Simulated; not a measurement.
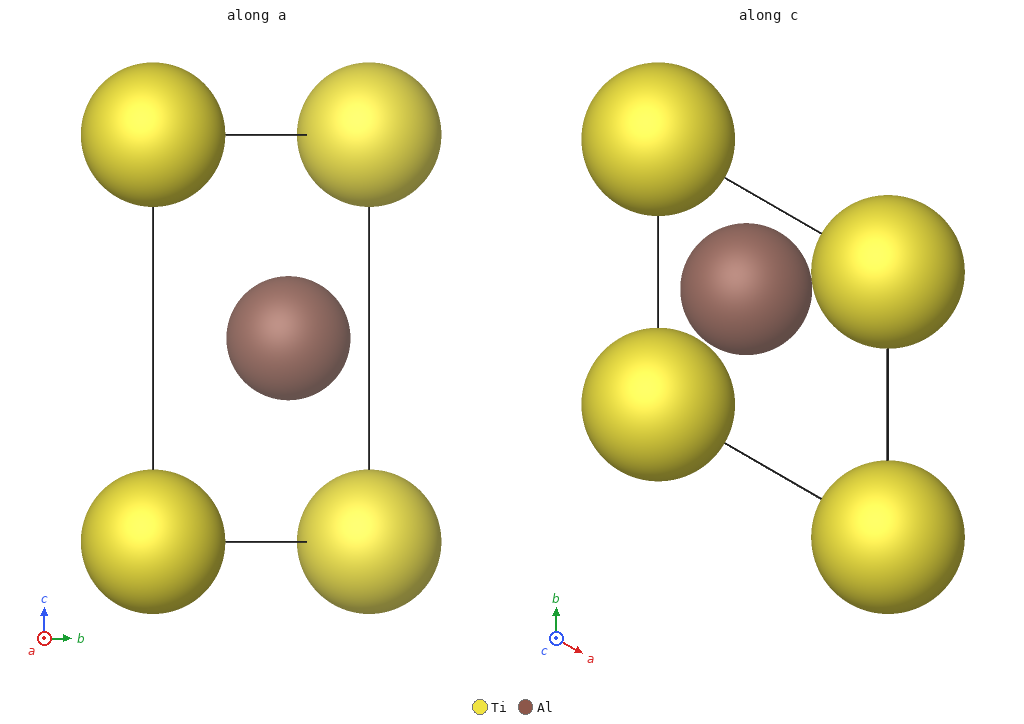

The image is a spheres-only drawing of a crystal, viewed along the a axis and along the c axis. The wireframe shows the unit cell.

TiAl, a = 2.87 Å, b = 2.87 Å, c = 4.68 Å, α = 90.00°, β = 90.00°, γ = 120.00°.

The calculation used DFT PBEsol, scalar-relativistic, plane waves, PAW, with 420 eV cutoff, an 18×18×10 sampling of the Brillouin zone, Gaussian smearing of 0.15 eV, no spin polarisation.

### Predict the gap.

No gap: in this calculation bands cross the Fermi level.

### Would the cell expand or shrink if it could?

The computed pressure is -2.5 GPa (stretched: it would shrink). The stress isn't hydrostatic: its largest component is 3.9 GPa in size.

The structure was taken from a structure listed in the Materials Project. The cell was then strained or its atoms displaced on purpose. It was the input of a calculation with the program.

The PBEsol single point behind this (2 atoms in its input) needed 24 s on one thread of AMD EPYC 7R43 (Zen 3), with a peak memory of 0.76 GiB. The host was shared, and the program was a development build.
